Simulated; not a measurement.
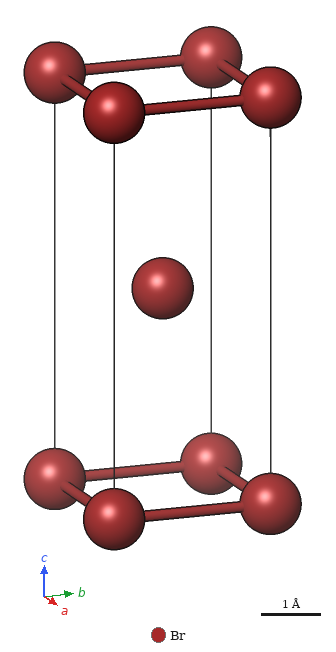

This is a symmetric starting cell of Br. Style: ball-and-stick. Shown: the conventional cell (2 times the calculation's cell), slightly off an axis. Lengths and directions refer to the drawn axes.

Method: DFT PBEsol, scalar-relativistic, plane waves, PAW. Set-up: plane-wave cutoff 420 eV; k-point mesh 20 × 20 × 20; occupations gaussian; smearing width 0.1 eV; no spin polarisation.

Now this is done to it. The cell is strained by −1.0 % along c and +5.0 % across it (volume +9.0 %), the atoms keeping their fractional coordinates. No relaxation follows. The starting cell wasn't computed here and needn't be at equilibrium, so the pressure needn't be due to the change alone.

Question: What is the effect?

Answer: Near-neighbour distances before and after: Br–Br 2.847 → 2.988 Å. The space group stays I4/mmm (No. 139). The pressure is −4.6 GPa (not all of it need come from the change, since the unchanged cell can be under pressure at this level too). The principal stresses (compression positive) are 0.2 GPa along c and −7.0 GPa across it. All forces vanish by symmetry.

The changed structure in the same view:

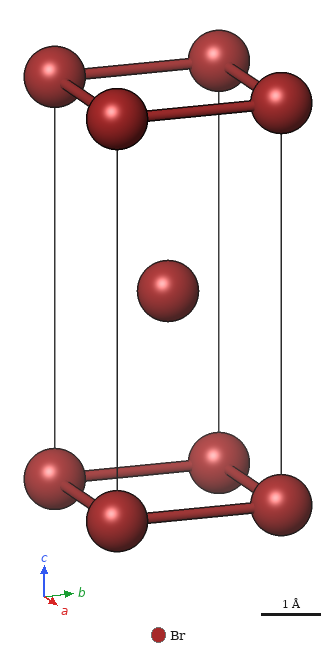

Limits of the set-up: an odd number of electrons was run without spin polarisation, which fails if the electron would localise.

Cost: the PBEsol single point behind this took 12 s of wall time on one thread (processor not recorded). The program was a development build.
